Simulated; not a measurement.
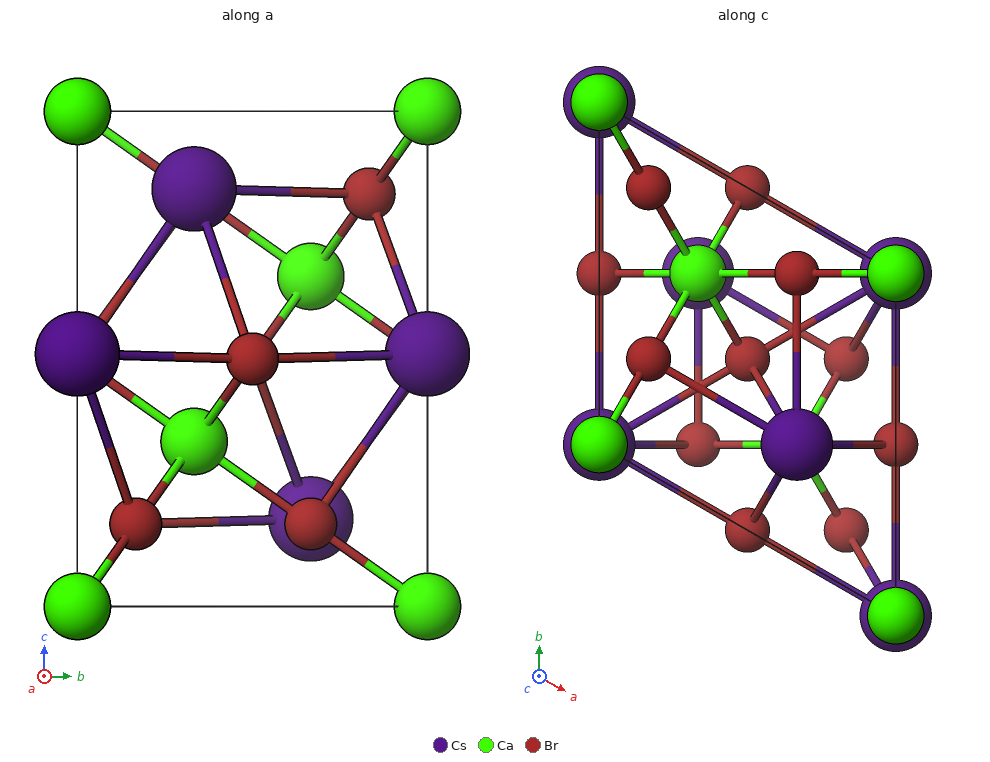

The image is a ball-and-stick drawing of a crystal, viewed along the a axis and along the c axis. Thin lines show the conventional unit cell, with boundary atoms drawn in all their periodic places.

CsCaBr₃, space group R3m (No. 160), a = 8.07 Å, b = 8.07 Å, c = 9.89 Å, α = 90.00°, β = 90.00°, γ = 120.00°.

All computed values are from DFT LDA, scalar-relativistic, plane waves, PAW. Settings: E_cut = 420 eV, k-points about 0.28 Å⁻¹ apart, Gaussian smearing of 0.05 eV, no spin polarisation.

Question: What does the calculation say: metal or gapped?

Answer: An insulator at this level, with a gap of 4.08 eV on the k-mesh (the true edges may lie between mesh points, so the gap can be somewhat smaller).

Question: Would the cell expand or shrink if it could?

Answer: The computed pressure is -2.1 GPa (stretched: it would shrink).

It goes back to a structure listed in the Materials Project. The cell was then strained or its atoms displaced on purpose. It was run through an electronic-structure code as a DFT input.

Time and hardware: the LDA single point behind this (5 atoms in its input) took 5.2 s of wall time on one thread (processor not recorded). The program was a development build.
